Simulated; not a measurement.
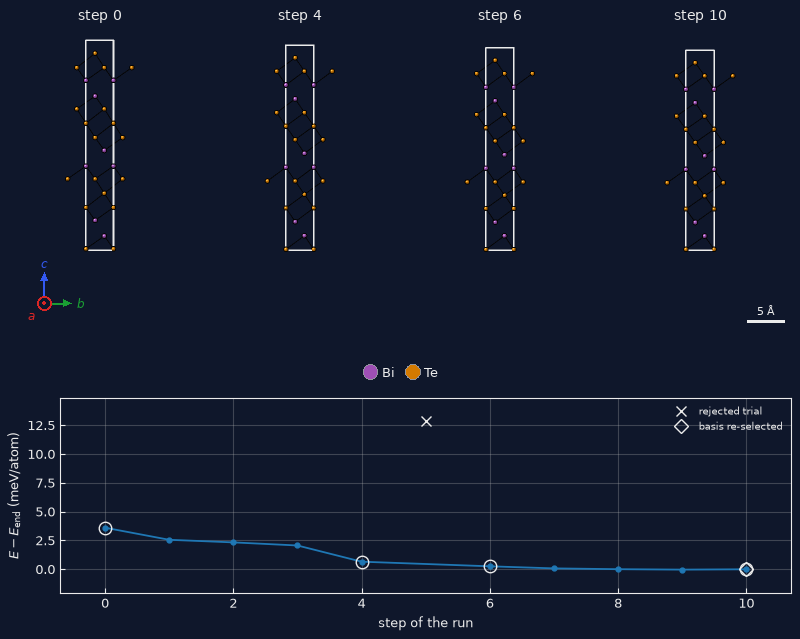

Frames of a relaxation of a crystal of Bi2Te3 (set up in R3m), marked on the history of the run. A ball-and-stick model of the conventional cell (3 times the calculation's cell), seen along the a axis. Lengths and directions refer to the drawn axes.

Computed with an electronic-structure code, DFT LDA, scalar-relativistic, plane waves, PAW.

Input
```yaml
crystal:
  lattice:
    - [2.1849529566, 1.2614831776, 9.611827996]
    - [-2.1849529566, 1.2614831776, 9.611827996]
    - [0.0, -2.5229663553, 9.611827996]
  atoms:
    - { symbol: Bi, position: [0.8089245472, 0.8089245472, 0.8089245472] }
    - { symbol: Bi, position: [0.4010889021, 0.4010889021, 0.4010889021] }
    - { symbol: Te, position: [0.6049870195, 0.6049870195, 0.6049870195] }
    - { symbol: Te, position: [0.203559855, 0.203559855, 0.203559855] }
    - { symbol: Te, position: [0.0064396762, 0.0064396762, 0.0064396762] }
basis:
  ecutwfc: 420
kpoints:
  mp_grid: { grid: [12, 12, 12] }
hamiltonian:
  xc: lda
scf:
  occupations: { method: gaussian, width: 0.1 }
output:
  forces: true
  stress: true
  eigenvalues: true
relax:
  adjacent_minimum: "off"
  f_tol: 0.005
  max_steps: 80
  cell: { stress_tol: 0.05 }
```

Run as
```bash
dft run input.yaml --threads 4 --pin off --max-ram 12288MiB --backend cpu --events-out ev --progress --plain --runs-dir out
```

Q: What happens along the run?

A: After 8 accepted moves (10 points after the start) the energy has fallen by 3.6 meV per atom. Largest force component: 0.11 eV/Å at the start, 0.00084 eV/Å at the end. Pressure: −0.14 GPa at the start and −0.01 GPa at the end. The line search rejected the trial step at point 5 of the run, counted from 0. At 1 point the geometry stayed and the basis and grid were re-selected for the new cell (energy shift of less than 0.05 meV per atom at most each time). The largest moves relative to the cell, 0.087 Å, are those of Bi1 and Bi2. Bi1 goes along −c. By element the largest moves are Bi 0.087 Å, Te 0.062 Å. Cell: a = b 4.370 → 4.461 Å (+2.1 %), c 28.835 → 27.454 Å (−4.8 %). Volume −0.8 %. Near-neighbour distances that change, for instance: Bi1–Te4 3.081 → 3.160 Å, Te3–Te4 3.197 → 3.147 Å. Bond angles that change, for instance: Te4–Te3–Te5 93.8° → 89.7°, Te3–Te4–Te3 86.2° → 90.3°, Bi1–Te4–Te3 177.1° → 179.6°. The space group stays R-3m (No. 166). Energy changes below include the shifts from bases selected anew. From step 0 to 4: Bi1 moves most (0.10 Å), volume −0.5 %, energy −2.9 meV per atom. From step 4 to 6: volume −0.5 %, energy −0.4 meV per atom. From step 6 to 10: volume +0.3 %, energy −0.3 meV per atom.

```csv
step,"E − E(0), meV/atom","largest force component, eV/Å","pressure, GPa","volume, Å³/atom",note
0,0.00,0.1114,-0.14,31.791,
1,-1.05,0.0518,0.00,31.613,
2,-1.27,0.0522,0.05,31.546,
3,-1.54,0.0250,-0.14,31.620,
4,-2.95,0.0135,-0.21,31.619,
5,9.22,0.4839,0.60,31.438,rejected
6,-3.35,0.0257,0.12,31.456,
7,-3.53,0.0315,0.05,31.500,
8,-3.60,0.0140,-0.02,31.553,
9,-3.64,0.0008,-0.01,31.541,
10,-3.61,0.0008,-0.01,31.541,"same geometry, new basis"
```

A run of the LDA cell relaxation behind this (5 atoms in its input) took 3.9 min of wall time on 4 threads of virtual AMD Turin (Zen 5), with a peak memory of 1.3 GiB. The host was shared, so the time is rough. The program was a development build.
